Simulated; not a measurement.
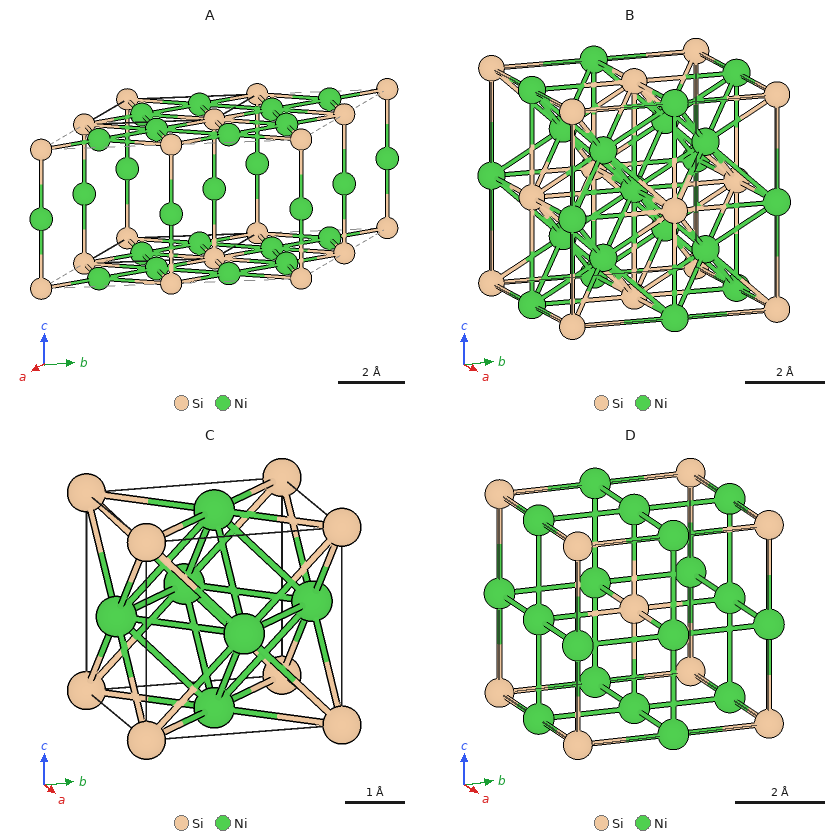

Four structures of SiNi₃, each relaxed to rest (conventional cells in solid outline, small ones repeated, each panel with its own scale). Method: DFT PBE, scalar-relativistic, plane waves, PAW, without spin polarisation (spin-restricted runs, not always the ground states).

**Give the type and space group of each panel.**

A: 4 atoms a cell on a primitive hexagonal lattice, P6/mmm; B: D0₃ (BiF₃ or Fe₃Al type), Fm-3m; C: Cu₃Au (L1₂) type, Pm-3m; D: 8 atoms a cell on a body-centred cubic lattice, Im-3m.

**Which of these is lowest in energy, and how far above it do the others lie?**

C, then B (+87 meV/atom), D (+729 meV/atom) and A (+824 meV/atom), energies at zero smearing.

**Collect the results in a table.**

| panel | structure | E − E(lowest) (meV/atom) | volume (Å³/atom) | gap (eV) |
| --- | --- | --- | --- | --- |
| C | Pm-3m | 0 | 10.8 | metal |
| B | Fm-3m | 87 | 10.9 | metal |
| D | Im-3m | 729 | 12.7 | metal |
| A | P6/mmm | 824 | 15.2 | metal |

Some of these may be structure types tried for this composition rather than known phases, and the most stable form need not be among them. Gaps are taken on the k-mesh, the band path or extra points of each run.

Wall times with 4 atoms in the input: PBE single point, 7.1 s; PBE cell relaxation (3 runs), 16 to 33 s each. They ran on one thread of various Arm Neoverse and Intel Xeon processors. The times give a sense of scale, and aren't a controlled comparison. The hosts were shared, so the times are rough. The program was a development build.
